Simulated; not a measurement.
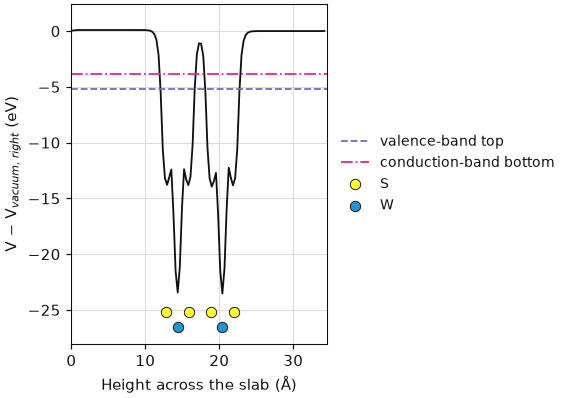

Plane-averaged electrostatic potential energy of an electron across the slab; circles at the bottom mark the heights of the atoms.

The material is WS₂ (slab), 6 atoms in the cell; a = 3.16 Å, b = 3.16 Å, c = 34.50 Å, α = 90.00°, β = 90.00°, γ = 120.00°.

Method: DFT PBE+D3(BJ), scalar-relativistic, plane waves, PAW, no spin polarisation, 12×12×1 k mesh, 420 eV cutoff.

Question: What are the ionisation potential and the electron affinity of the slab?

Answer: From the vacuum level at the right face the ionisation potential is 5.17 eV and the electron affinity 3.82 eV; at the left face they are 5.26 and 3.92 eV. The slab's gap, their difference before rounding, is 1.34 eV.

Question: How thick are slab and vacuum?

Answer: The outermost atoms are 9.2 Å apart, which leaves 25.3 Å of vacuum in a cell 34.5 Å high.

The atoms aren't at rest in this cell (largest force 0.4 eV/Å), so the relaxed material can differ. Spin-orbit coupling is left out, which matters for W.

The PBE+D3(BJ) single point behind this (6 atoms in its input) took 3.6 s (wall time) on 4 threads of Intel Xeon 6975P-C (Granite Rapids), with a peak memory of 0.69 GiB. The host was shared, and the program was a development build.
